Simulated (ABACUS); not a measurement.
# Energy of NaHF2 along an even scaling of the cell

System: NaHF2 (R-3m, 4 atoms in the cell).
Method: Kohn-Sham DFT of a periodic cell, PBE, PseudoDojo NC SR 0.4.1 PBE standard, no spin polarisation (ABACUS 3.10.1).

The 7 runs differ only in the geometry, by an even scaling of the cell at fixed fractional positions. The structure derives from an entry of the Crystallography Open Database.

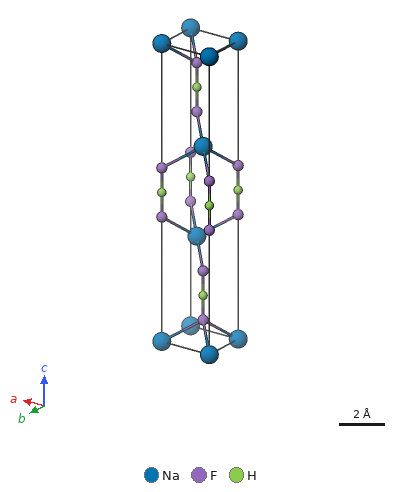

Figure 1. The structure of run 4 (ball-and-stick view of the cell 3 times as large as that of the calculation, set on its symmetry axes, seen at an oblique angle).

## Input file of run 4
```
INPUT_PARAMETERS
suffix              NaHF2
calculation         scf
basis_type          pw
pseudo_dir          ./
symmetry            1
dft_functional      pbe
ecutwfc             89
pseudo_rcut         10
nspin               1
nbands              16
ks_solver           dav
smearing_method     fd
smearing_sigma      0.00367493
scf_thr             1e-08
scf_nmax            100
mixing_type         broyden
mixing_beta         0.7
cal_force           1
cal_stress          1
kpar                4
```

## File STRU of run 4
```
ATOMIC_SPECIES
Na 22.9898 Na.upf
F 18.9984 F.upf
H 1.0080 H.upf

LATTICE_CONSTANT
1.8897261246

LATTICE_VECTORS
1.7370000000 1.0028574176 4.5833333333
-1.7370000000 1.0028574176 4.5833333333
0.0000000000 -2.0057148352 4.5833333333

ATOMIC_POSITIONS
Direct

Na
0.0
1
0.0000000000 0.0000000000 0.0000000000 1 1 1

F
0.0
2
0.5824000000 0.5824000000 0.5824000000 1 1 1
0.4176000000 0.4176000000 0.4176000000 1 1 1

H
0.0
1
0.5000000000 0.5000000000 0.5000000000 1 1 1
```

## File KPT of run 4
```
K_POINTS
0
Gamma
9 9 9 0 0 0
```

Command:
```bash
OMP_NUM_THREADS=1 mpirun -np 4 abacus > log
```

Run 2 differs from it as follows:
```diff
-1.7370000000 1.0028574176 4.5833333333
--1.7370000000 1.0028574176 4.5833333333
-0.0000000000 -2.0057148352 4.5833333333
+1.7135241492 0.9893036288 4.5213888029
+-1.7135241492 0.9893036288 4.5213888029
+0.0000000000 -1.9786072577 4.5213888029
```

## Results, with one run withheld

| run | volume per atom (Å³) | free energy per atom, from the lowest run given (meV) | pressure (GPa) | gap on the mesh (eV) |
| --- | --- | --- | --- | --- |
| 1 | 11.257 | 18.04 | 5.56 | 7.23 |
| 2 | 11.497 | ? | ? | ? |
| 3 | 11.736 | 5.53 | 2.87 | 7.07 |
| 4 | 11.976 | 2.10 | 1.72 | 6.99 |
| 5 | 12.216 | 0.31 | 0.68 | 6.92 |
| 6 | 12.455 | 0.00 | −0.27 | 6.84 |
| 7 | 12.695 | 1.04 | −1.12 | 6.77 |

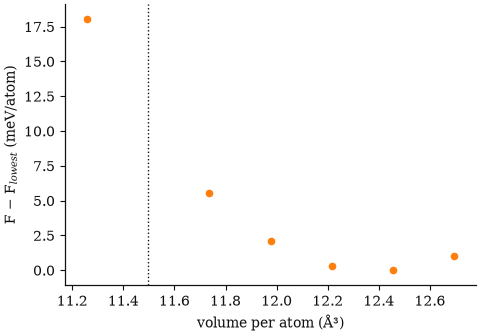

Figure 2. Free energy per atom of the runs given; the dotted line marks run 2.

Estimate the energy of run 2 from the others.

A cubic polynomial in V^(−2/3) (the Birch–Murnaghan form), fitted to the 6 runs given, misses them by under 0.01 meV per atom. With x = V^(−2/3) − 0.19036 Å⁻², it reads F = 1.4636 + 849.76 x + 1.1945e+05 x² + 76375 x³ (meV per atom). At run 2 it gives 10.77 meV per atom, and the run itself gives 10.78. The slope of the fit gives a pressure −dF/dV of 4.16 GPa there, and the run prints 4.15 GPa. The fit has its minimum at 12.387 Å³ per atom, where V d²F/dV² gives 47.6 GPa. Cell shape and fractional positions are held, so this is the stiffness under even scaling; the relaxed bulk modulus wasn't computed. The gap on the mesh goes, without turning, from 7.23 eV in run 1 to 6.77 eV in run 7; run 2 has 7.15 eV. These are gaps of this functional on this mesh, which can miss the band edges; they aren't the measured gap.

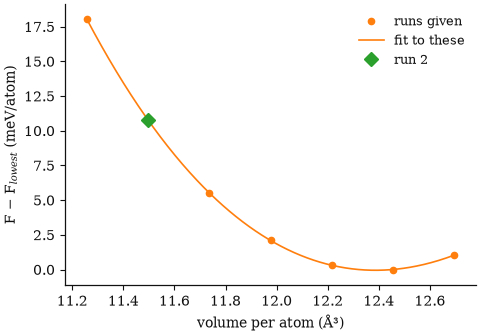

Figure 3. The fit and the withheld run.

## Some lines of the output (run 2)
```
[...]
       total electron number of element F = 14
 E_Fermi        0.0875915150         1.1917437000
 E_Fermi        0.1009228079         1.3731252458
 E_Fermi        0.1056702248         1.4377171669
 E_Fermi        0.1153420426         1.5693089987
 E_Fermi        0.1160436614         1.5788550116
 E_Fermi        0.1166966974         1.5877400228
 E_Fermi        0.1167581727         1.5885764362
 E_KS(sigma->0) -191.5351168468      -2605.9689562120
 E_Fermi        0.1167642200         1.5886587149
 final etot is -2605.9689562 eV
 EFERMI = 1.5886587149 eV
 TOTAL-PRESSURE: 41.495004 KBAR
 !FINAL_ETOT_IS -2605.9689562120274786 eV
```

Time and hardware: 7 timed runs behind this (PBE equation of state; inputs of 4 atoms) took 87 s to 1.7 min of wall time each (median 98 s), on 4 MPI ranks of Intel Xeon Platinum 8259CL (Skylake/Cascade Lake). The hosts were shared, so the times are rough.
